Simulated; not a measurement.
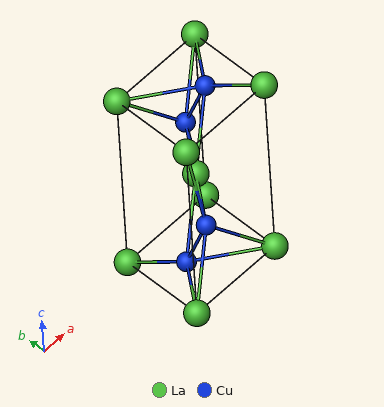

The figure gives a ball-and-stick picture of the atoms, viewed slightly off an axis. The frame is the cell (the run's own, in a reduced setting); atoms at its boundary are shown with their periodic copies.

```xyz
6
Lattice="4.4085 0.0000 0.0000 2.2042 3.8178 3.8748 2.2042 -3.8178 3.8748" Properties=species:S:1:pos:R:3 pbc="T T T"
La    0.0000    0.0000    0.0000
La    4.4085    0.0000    3.8748
Cu    6.6125   -1.2725    5.8122
Cu    2.2040   -1.2725    1.9374
Cu    6.6125    1.2725    5.8122
Cu    2.2040    1.2725    1.9374
```

Level of theory and settings: DFT, PAW plane waves, PBE, spin-orbit, a 420 eV plane-wave basis, k-points about 0.33 Å⁻¹ apart, Fermi-Dirac smearing of 0.02 eV, spinor wavefunctions.

> What are the atomic charges by Bader's partition?

La +1.35 e; Cu -0.68 e.

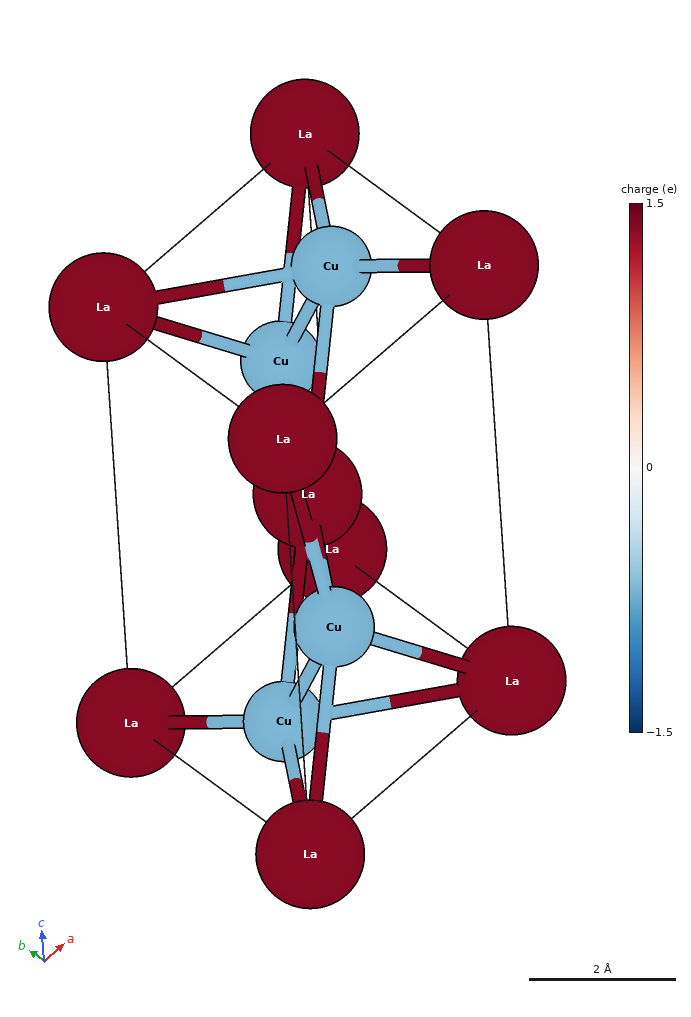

The atoms coloured by those charges.

Note that this is a structure as deposited in the Crystallography Open Database, scaled to 104.5 % of the listed volume, and that it hasn't been relaxed. It was run through an electronic-structure code as a DFT input.

Timing: the run behind this (6 atoms in its input) took 8.1 min of wall time on 2 threads (processor not recorded). The program was a development build.
